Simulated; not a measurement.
ZnS

The calculation's input:

```
crystal:
  lattice:
    - [3.8054280165, 0.0, 0.0]
    - [-1.9027140082, 3.2955973345, 0.0]
    - [0.0, 0.0, 6.2440174968]
  atoms:
    - { symbol: Zn, position: [0.3333333333, 0.6666666667, 0.0053397627] }
    - { symbol: Zn, position: [0.6666666667, 0.3333333333, 0.5053397627] }
    - { symbol: S, position: [0.3333333333, 0.6666666667, 0.3796602373] }
    - { symbol: S, position: [0.6666666667, 0.3333333333, 0.8796602373] }
kpoints:
  mp_grid: { grid: [6, 6, 4] }
  band_path:
    path:
      - [0.0, 0.0, 0.0]
      - [0.5, 0.0, 0.0]
      - [0.3333333333, 0.3333333333, 0.0]
      - [0.0, 0.0, 0.5]
      - [0.5, 0.0, 0.5]
      - [0.3333333333, 0.3333333333, 0.5]
    npoints: 1
hamiltonian:
  xc: hse06
scf:
  occupations: { method: fixed }
  n_extra_bands: 5
output:
  forces: true
  stress: true
  eigenvalues: true
  write_density: true
  write_potential: true
  elf: true
  volumetric_format: npy
```

Command:

```sh
dft run input.yaml --threads 4 --pin off --max-ram 9216MiB --backend cpu --events-out ev --progress --plain --runs-dir out
```

Below, planes, directions and counts refer to the conventional cell (a = 3.81 Å, b = 3.81 Å, c = 6.24 Å, α = 90.00°, β = 90.00°, γ = 120.00°).

Space group P6₃mc; started from the measured structure prototype, which need not be the ambient phase.

Theory: DFT, HSE06, plane waves, PAW.

> Predict the valence pseudo-density and electron localisation function between the atoms.

Zn–S (2.34 Å): ρ is about 0.49 e/Å³ halfway; the ELF peaks at about 0.90 in the valence shell of S, 0.9 Å from its nucleus, and is about 0.55 at the midpoint.

> Does the calculation give a band gap?

It is gapped, with a Kohn–Sham gap of 3.4 eV at the computed k-points, an upper bound to the gap of this method.

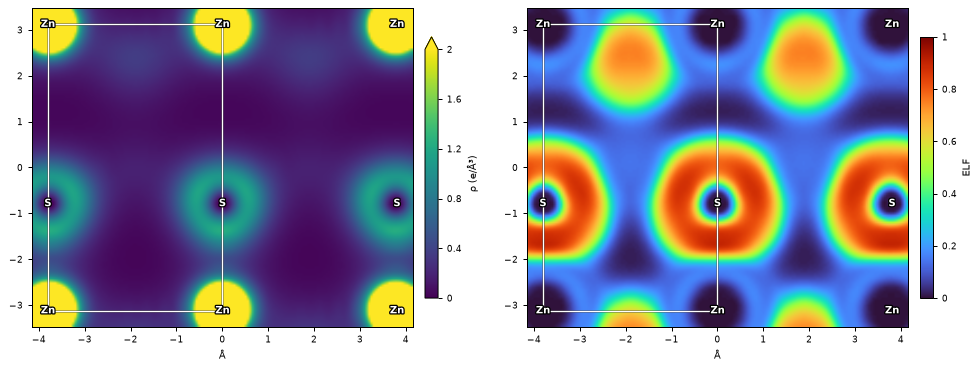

Computed valence pseudo-density and electron localisation function on the (100) plane of the conventional cell, in this order. 

The density is the valence pseudo-density of a PAW calculation; it isn't the true density close to the nuclei.

Time and hardware: the HSE06 single point behind this (4 atoms in its input) took 62 s (wall time) on 4 threads of Arm Neoverse V2, with a peak memory of 1.8 GiB. The host was shared, so the time is rough. The program was a development build.
